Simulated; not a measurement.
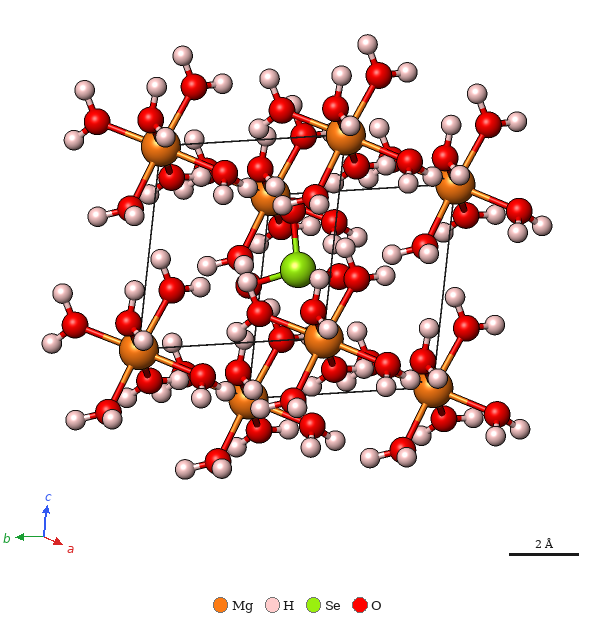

Figure 1. The input geometry (ball-and-stick view of the cell of the calculation, seen at an oblique angle).

**MgH12SeO9: field-gradient calculation (part 1 of 2)**

- system: MgH12SeO9 (R3, 23 atoms in the cell)
- method: DFT, r2SCAN, plane-wave PAW, default files, scalar-relativistic, no spin polarisation

The structure derives from a Materials Project entry. It belongs to a series of runs on one base structure; here: functional r2SCAN. Figures and captions count atoms from 1; the log counts them from 0 in places.

### Log
```
Engine: dft, aarch64-unknown-linux-gnu
Pseudopotentials: kind: paw
Pseudopotential: Mg, paw, valence charge 10, recommended cutoff 500 eV (meta_gga), Mg.paw
Pseudopotential: H, paw, valence charge 1, recommended cutoff 500 eV (meta_gga), H.paw
Pseudopotential: Se, paw, valence charge 16, recommended cutoff 500 eV (meta_gga), Se.paw
Pseudopotential: O, paw, valence charge 6, recommended cutoff 500 eV (meta_gga), O.paw
Functional definition: r2SCAN
  parameter k0 = 0.174
  parameter k1 = 0.065
  parameter a1 = 4.9479
  exchange = r2scan_x(k0 = k0, k1 = k1, a1 = a1)
  correlation = r2scan_c
Crystal: 23 atoms, lattice volume = 210.833 Å³
Basis set: ecut = 500 eV, 5363 PW (Γ), exchange–correlation on 180×180×180 points (64 copies of the dense FFT grid, shifted against one another)
Bands: 69, of which v1, the nominal top of the filled ones, is band 46 counted from 1 (45 counted from 0)
Symmetry: 3 space group operations
Space group: R3 (ITA 146), of the structure as read, at distance tolerance 6.0e-5 Å
k-points: 14 of 64 (time reversal used)
Non-local potential: Mg, projectors of the file, l = 0: 3, l = 1: 2, l = 2: 1
Non-local potential: H, projectors of the file, l = 0: 2, l = 1: 1
Non-local potential: Se, projectors of the file, l = 0: 2, l = 1: 2, l = 2: 3, l = 3: 1
Non-local potential: O, projectors of the file, l = 0: 2, l = 1: 2, l = 2: 1
PAW form: soft (Blöchl's): semilocal exchange-correlation on the pseudo side does not see the compensation charge
PAW frozen core: Mg, regenerated for the run's functional (the file was generated under x = pbe(κ = 0.804, μ = 0.2195149727645171), c = pbe(β = 0.06672455060314922))
PAW frozen core: Se, regenerated for the run's functional (the file was generated under x = pbe(κ = 0.804, μ = 0.2195149727645171), c = pbe(β = 0.06672455060314922))
PAW frozen core: O, regenerated for the run's functional (the file was generated under x = pbe(κ = 0.804, μ = 0.2195149727645171), c = pbe(β = 0.06672455060314922))
PAW one-centre angular grid: Mg, 302 points (default); XC on 224 Gauss nodes
PAW one-centre angular grid: H, 302 points (default); XC on 160 Gauss nodes
PAW one-centre angular grid: Se, 590 points (default); XC on 160 Gauss nodes
PAW one-centre angular grid: O, 302 points (default); XC on 160 Gauss nodes
Initial density: superposition of atomic densities (neutral atoms: chi_scale 0, normalization atom), corrected by the library's trained network
Initial wavefunctions: pseudopotential atomic-orbital guess
Functional: x = r2scan, c = r2scan; τ floored in thin density (d = 2e-4 eV/Å³)
SCF iter   1: F=—  HF=-12717.794445 eV  |F-HF|=—  |Δ(HF+E_count)|=         —  Δρ=6.76e-3  dr2=1.05e-1  dr2_τ=1.01e0  ethr=1.77e-3  ⟨swp⟩=5.8  Hψ=4083  notcnv=0  defer=121
preconditioner: auto → Resta (q_TF=auto, 2.376 Å⁻¹)  ε∞=2.4  [insulator: Δε(μ)=5.508 eV  Ē_g=18.582 eV  σ=0.020 eV  W_gap=1.00  n_scr=44 (ndim 8)  ℏωp=22.0 eV  f_vac=0.179  D(μ)=0.00/eV (n_scr^D=0)  ε∞_Penn≈2.4]
SCF iter   2: F=—  HF=-12717.624676 eV  |F-HF|=—  |Δ(HF+E_count)|=   1.70e-1  Δρ=3.85e-3  dr2=1.42e-2  dr2_τ=2.39e-3  ethr=1.15e-4  ⟨swp⟩=3.0  Hψ=1767  notcnv=0  defer=252
SCF iter   3: F=—  HF=-12717.628551 eV  |F-HF|=—  |Δ(HF+E_count)|=   3.88e-3  Δρ=1.16e-3  dr2=2.44e-3  dr2_τ=3.00e-4  ethr=1.55e-5  ⟨swp⟩=2.9  Hψ=1417  notcnv=0  defer=252
SCF iter   4: F=—  HF=-12717.628769 eV  |F-HF|=—  |Δ(HF+E_count)|=   2.18e-4  Δρ=3.16e-4  dr2=1.60e-4  dr2_τ=1.85e-5  ethr=2.65e-6  ⟨swp⟩=2.0  Hψ=1176  notcnv=0  defer=252
SCF iter   5: F=—  HF=-12717.628830 eV  |F-HF|=—  |Δ(HF+E_count)|=   6.15e-5  Δρ=1.79e-4  dr2=5.68e-5  dr2_τ=7.97e-6  ethr=1.74e-7  ⟨swp⟩=2.1  Hψ=1233  notcnv=0  defer=252
SCF iter   6: F=—  HF=-12717.628738 eV  |F-HF|=—  |Δ(HF+E_count)|=   9.18e-5  Δρ=4.40e-5  dr2=3.76e-6  dr2_τ=4.19e-7  ethr=6.18e-8  ⟨swp⟩=2.0  Hψ=1134  notcnv=0  defer=252
SCF iter   7: F=—  HF=-12717.628742 eV  |F-HF|=—  |Δ(HF+E_count)|=   3.67e-6  Δρ=1.23e-5  dr2=2.26e-7  dr2_τ=2.42e-8  ethr=4.08e-9  ⟨swp⟩=2.0  Hψ=1232  notcnv=0  defer=252
SCF iter   8: F=-12717.628742 eV  HF=-12717.628742 eV  |F-HF|=8.83e-9  |Δ(HF+E_count)|=   2.03e-7  Δρ=3.49e-6  dr2=1.60e-8  dr2_τ=2.28e-9  ethr=1.09e-10  ⟨swp⟩=13.6  Hψ=6098  notcnv=0
SCF 1 converged in 8 iterations: F = -12717.628742 eV  dr2 = 1.60e-8
  greatest PAW one-centre occupation: 1.000 electrons in one spin orbital (limit 2), on the Mg atom at site 0 (counted from 0), in its partial waves of l = 0
```

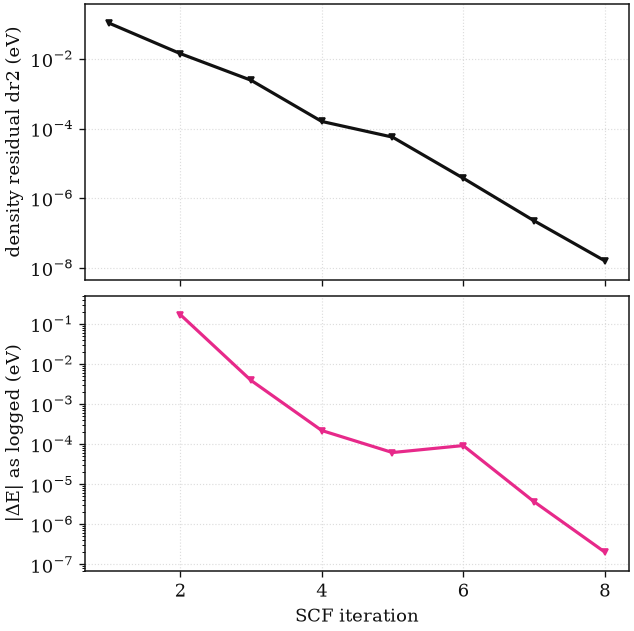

Figure 2. Convergence of the self-consistent field: density residual dr2 and size of the energy change against the SCF iteration. The residual falls at every step.

```
SCF converged after 8 iterations
Free energy (F): -12717.628742 eV
Harris-Foulkes:  -12717.628742 eV  (|F-HF|=8.83e-9)
Internal energy: -12717.628742 eV  (E = F + TS)
E sigma→0 (E₀):  -12717.628742 eV
Fermi energy:    3.177851 eV
--- Per-component energies (eV) ---
  E_band       = -1402.237637
  E_kinetic    = 1941.569027
  E_local      = -9652.985830  (includes V_loc(G=0)·N_el)
  E_nonlocal   = -44.118597
  E_hartree    = 3855.212979
  E_xc         = -887.211689
  E_vxc        = -1248.134617  (∫ρ·V_xc dr)
  E_paw        = -3676.849238  (= ΣΔE_a)
  E_vpaw       = -191.992095  (= ΣTr[D̂ρ^β])
  E_aug_tail   = 0.004287  (compensation charges beyond the density's cutoff)
  E_vtau       = 82.998912  (kinetic-family band-sum trace: ∫τ·v_τ [+ j·A + Jᵃ·Aᵃ] dr)
  E_ewald      = -4251.171234
  E_core_change = -2.078447  (= ΣΔE_core)
  E_smearing   = -0.000000  (= −TS)
  E_closure    = 0.000000  (closes the sum)
  Σ components = -12717.628742   (vs F -12717.628742, Δ=0.00e0)
--- Forces (eV/Å), atoms counted from 1 ---
  atom   1  Mg    -0.00000000    -0.00000000    -0.01975596
  atom   2  H      0.27010658     0.43948560    -0.12227990
  atom   3  H     -0.51565899     0.01417636    -0.12227990
  atom   4  H      0.24555241    -0.45366196    -0.12227990
  atom   5  H     -0.47876121    -0.03023669    -0.17491818
  atom   6  H      0.26556635    -0.39950103    -0.17491818
  atom   7  H      0.21319486     0.42973772    -0.17491818
  atom   8  H      0.08215634     0.15741522     0.46918741
  atom   9  H     -0.17740375    -0.00755813     0.46918741
  atom  10  H      0.09524741    -0.14985709     0.46918741
  atom  11  H      0.39733763    -0.27005184    -0.13818027
  atom  12  H      0.03520294     0.47913040    -0.13818027
  atom  13  H     -0.43254056    -0.20907856    -0.13818027
  atom  14  Se     0.00000000     0.00000000     1.00632346
  atom  15  O      0.51577699    -0.51474693    -0.30920621
  atom  16  O      0.18789542     0.70404945    -0.30920621
  atom  17  O     -0.70367242    -0.18930251    -0.30920621
  atom  18  O      0.11601725    -0.33632394     0.21922285
  atom  19  O      0.23325646     0.26863586     0.21922285
  atom  20  O     -0.34927370     0.06768809     0.21922285
  atom  21  O     -0.40992882     0.01166626    -0.27266928
  atom  22  O      0.19486113    -0.36084190    -0.27266928
  atom  23  O      0.21506768     0.34917564    -0.27266928
  max |Σ_I F_I| component: 3.68e-5 eV/Å
--- Stress (GPa, compression-positive) ---
       -4.220005      -0.000001       0.000000
        0.000001      -4.220005       0.000000
       -0.000000       0.000000      -3.214821
  P = ⅓ Tr σ = -3.8849 GPa (-38.849 kbar)
--- PAW observables at the nuclei: V_zz in 10²¹ V/m², potentials from the cell's mean, atoms counted from 1 ---
  atom   1  Mg V_zz =    -0.073475   η = 0.0000   by run symmetry: allowed   C_q = -0.3543 MHz
            electrostatic potential = -1098.138016 V   contact ρ = 7780.880735 e/Å³
  atom   2  H  V_zz =    +3.156691   η = 0.1435   by run symmetry: allowed   C_q = +0.2181 MHz
            electrostatic potential = -34.288007 V   contact ρ = 2.759387 e/Å³
  atom   3  H  V_zz =    +3.156691   η = 0.1435   by run symmetry: allowed   C_q = +0.2181 MHz
            electrostatic potential = -34.288007 V   contact ρ = 2.759386 e/Å³
  atom   4  H  V_zz =    +3.156691   η = 0.1435   by run symmetry: allowed   C_q = +0.2181 MHz
            electrostatic potential = -34.288007 V   contact ρ = 2.759389 e/Å³
  atom   5  H  V_zz =    +2.798915   η = 0.1527   by run symmetry: allowed   C_q = +0.1934 MHz
            electrostatic potential = -34.288649 V   contact ρ = 2.678797 e/Å³
  atom   6  H  V_zz =    +2.798915   η = 0.1527   by run symmetry: allowed   C_q = +0.1934 MHz
            electrostatic potential = -34.288649 V   contact ρ = 2.678797 e/Å³
  atom   7  H  V_zz =    +2.798915   η = 0.1527   by run symmetry: allowed   C_q = +0.1934 MHz
            electrostatic potential = -34.288649 V   contact ρ = 2.678797 e/Å³
  atom   8  H  V_zz =    +2.383692   η = 0.1627   by run symmetry: allowed   C_q = +0.1647 MHz
            electrostatic potential = -34.093683 V   contact ρ = 2.620379 e/Å³
  atom   9  H  V_zz =    +2.383692   η = 0.1627   by run symmetry: allowed   C_q = +0.1647 MHz
            electrostatic potential = -34.093683 V   contact ρ = 2.620379 e/Å³
  atom  10  H  V_zz =    +2.383692   η = 0.1627   by run symmetry: allowed   C_q = +0.1647 MHz
            electrostatic potential = -34.093683 V   contact ρ = 2.620379 e/Å³
  atom  11  H  V_zz =    +2.677016   η = 0.1345   by run symmetry: allowed   C_q = +0.1850 MHz
            electrostatic potential = -34.102722 V   contact ρ = 2.671795 e/Å³
  atom  12  H  V_zz =    +2.677016   η = 0.1345   by run symmetry: allowed   C_q = +0.1850 MHz
            electrostatic potential = -34.102722 V   contact ρ = 2.671795 e/Å³
  atom  13  H  V_zz =    +2.677016   η = 0.1345   by run symmetry: allowed   C_q = +0.1850 MHz
            electrostatic potential = -34.102722 V   contact ρ = 2.671795 e/Å³
  atom  14  Se V_zz =   -34.697427   η = 0.0000   by run symmetry: allowed
            electrostatic potential = -4700.870458 V   contact ρ = 262677.323045 e/Å³
  atom  15  O  V_zz =   +14.105096   η = 0.0537   by run symmetry: allowed   C_q = -8.7243 MHz
            electrostatic potential = -616.610390 V   contact ρ = 2154.307614 e/Å³
  atom  16  O  V_zz =   +14.105096   η = 0.0537   by run symmetry: allowed   C_q = -8.7243 MHz
            electrostatic potential = -616.610390 V   contact ρ = 2154.307614 e/Å³
  atom  17  O  V_zz =   +14.105096   η = 0.0537   by run symmetry: allowed   C_q = -8.7243 MHz
            electrostatic potential = -616.610390 V   contact ρ = 2154.307614 e/Å³
  atom  18  O  V_zz =   -14.269805   η = 0.7054   by run symmetry: allowed   C_q = +8.8262 MHz
            electrostatic potential = -616.074854 V   contact ρ = 2148.700032 e/Å³
  atom  19  O  V_zz =   -14.269805   η = 0.7054   by run symmetry: allowed   C_q = +8.8262 MHz
            electrostatic potential = -616.074854 V   contact ρ = 2148.700032 e/Å³
  atom  20  O  V_zz =   -14.269805   η = 0.7054   by run symmetry: allowed   C_q = +8.8262 MHz
            electrostatic potential = -616.074854 V   contact ρ = 2148.700032 e/Å³
  atom  21  O  V_zz =   -11.695521   η = 0.7749   by run symmetry: allowed   C_q = +7.2339 MHz
            electrostatic potential = -615.887921 V   contact ρ = 2149.507887 e/Å³
  atom  22  O  V_zz =   -11.695521   η = 0.7749   by run symmetry: allowed   C_q = +7.2339 MHz
            electrostatic potential = -615.887921 V   contact ρ = 2149.507887 e/Å³
  atom  23  O  V_zz =   -11.695521   η = 0.7749   by run symmetry: allowed   C_q = +7.2339 MHz
            electrostatic potential = -615.887921 V   contact ρ = 2149.507887 e/Å³
--- Band table (eV; the first three rows and the last of 14) ---
```

Time and hardware: the run behind this (23 atoms in its input) took 53 s (wall time) on one thread of Arm Neoverse V2. The command was `dft run input.yaml --threads 1 --pin off --max-ram 2560MiB --backend cpu --events-out ev --progress --plain --runs-dir out`. The host was shared, and the program was a development build.
